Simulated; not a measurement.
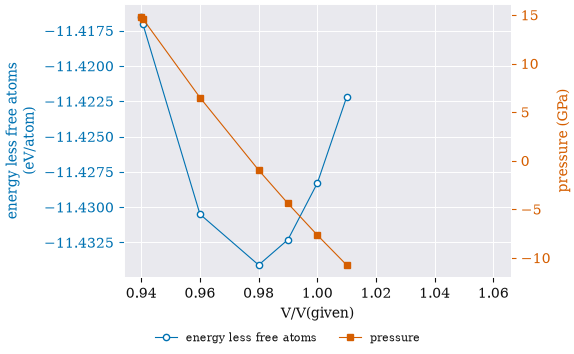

Plotted: energy less free atoms and pressure against V/V(given) for NbN, space group Fm-3m (No. 225).

Starting cell:
```xyz
2
Lattice="0.0000 2.1945 2.1945 2.1945 0.0000 2.1945 2.1945 2.1945 0.0000" Properties=species:S:1:pos:R:3 pbc="T T T"
Nb    2.1945    2.1945    2.1945
N     0.0000    0.0000    0.0000
```

Calculation: periodic Kohn-Sham DFT of a crystal at fixed atoms, scaled to the stated factor times the given cell; pressure positive in compression, energy less spherical unpolarised free atoms. Level: LDA.

method all-electron LAPW; relativity scalar; k mesh 13×13×13; occupations Fermi–Dirac; smearing width 0.08 eV; basis error target 0.25 (meV/atom); nucleus Gaussian.

V(given) is 10.57 Å³/atom.

The points at V/V(given) 1.0200, 1.0400 and 1.0600 are left out of the plot. What values does the calculation give there?

```
V/V(given)  energy less free atoms (eV/atom)  pressure (GPa)
    1.0200                          -11.4142           -13.7
    1.0400                          -11.3926           -19.0
    1.0600                          -11.3642           -23.8
```

Run times: 10 timed runs behind this (inputs of 2 atoms) took 38 to 54 s of wall time each (median 43 s), on one thread of Arm Neoverse N1. Launch command: `dft run input.yaml --threads 1 --pin off --max-ram 3072MiB --backend cpu --events-out ev --progress --plain --runs-dir out`. The hosts were shared, and the program was a development build.
